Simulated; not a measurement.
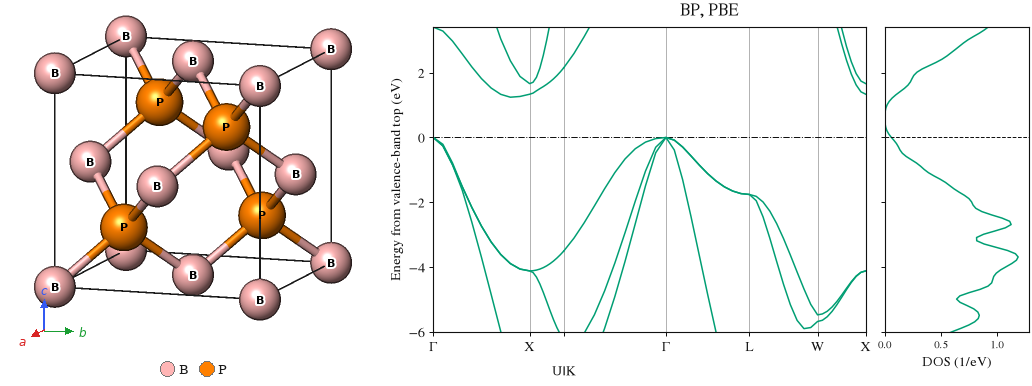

Band structure and density of states, beside the structure. Energies are counted from the top of the valence band. The DOS curve is built from the levels of the k mesh with Gaussians 0.55 eV wide, which also blur the band edges; ripples of that width can come from the mesh.

Structure: zincblende BP, space group F-43m, 2 atoms in the primitive cell, relaxed with r2SCAN; cubic a = 4.537 Å.

Level of theory: PBE, built-in PAW set, no spin polarisation, no spin-orbit coupling, 10×10×10 k mesh, 420 eV cutoff.

Metal, semiconductor or insulator, and what is the gap?

The bands leave a gap. The gap along this path is 1.24 eV and indirect, from the valence-band top at Γ to the conduction-band bottom between Γ and X; the smallest direct gap is 3.40 eV, at Γ. At X the lowest conduction band lies only 0.09 eV higher.

How many bands meet at the valence-band top?

Three bands meet at the valence-band top at Γ: it is triply degenerate (spin aside).

LDA, GGA and most meta-GGA functionals understate gaps.

Run time: the PBE band structure behind this (2 atoms in its input) took 1.2 s (wall time) on 2 threads of Arm Neoverse V1. Command: `dft run input.yaml --threads 2 --pin off --max-ram 2211MiB --backend cpu --events-out ev --progress --plain --runs-dir out`. The host was shared, and the program was a development build.
